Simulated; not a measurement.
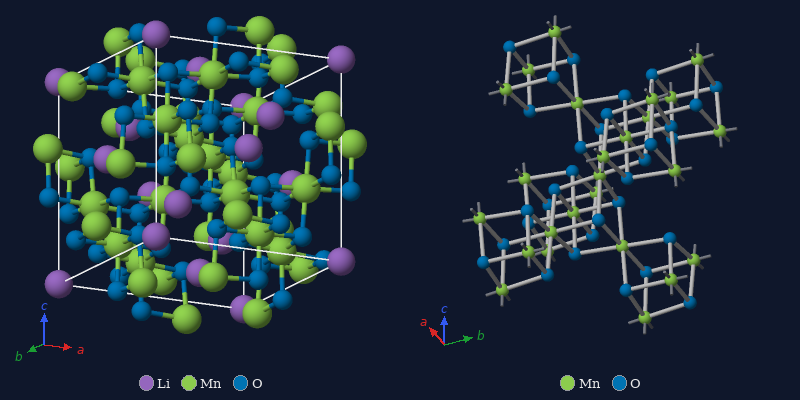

Left: the structure. Right: its underlying net. Nodes are coloured by element. Edges to nodes outside the piece are drawn as stubs.

LiMn2O4 (space group Fd-3m, No. 227): coordinates from a relaxation with DFT, PAW plane waves, pbe.

Bonds are taken as Mn–O below 2.2 Å; Li is left out of the net, as the electropositive filling of the structure. Atoms with one bond or none are removed and atoms with two bonds are replaced by edges, until no such atom is left.

The result is a binodal (3,6)-connected, three-periodic net: O is a 3-connected node; Mn is a 6-connected node, in the ratio 2:1. It is a single net, without interpenetration.

```json
{"node": "O", "links": "3", "point symbol": "4³", "coordination sequence": "3 12 10 33 30 88 60 150"}
{"node": "Mn", "links": "6", "point symbol": "4⁶·12⁹", "coordination sequence": "6 6 20 18 60 48 120 78"}
```

The run behind this (14 atoms in its input) took 14 min on 2 threads (processor not recorded). The command was `dft run input.yaml --threads 2 --pin off --max-ram 4096MiB --backend cpu --events-out ev --progress --plain --runs-dir out`. The program was a development build.
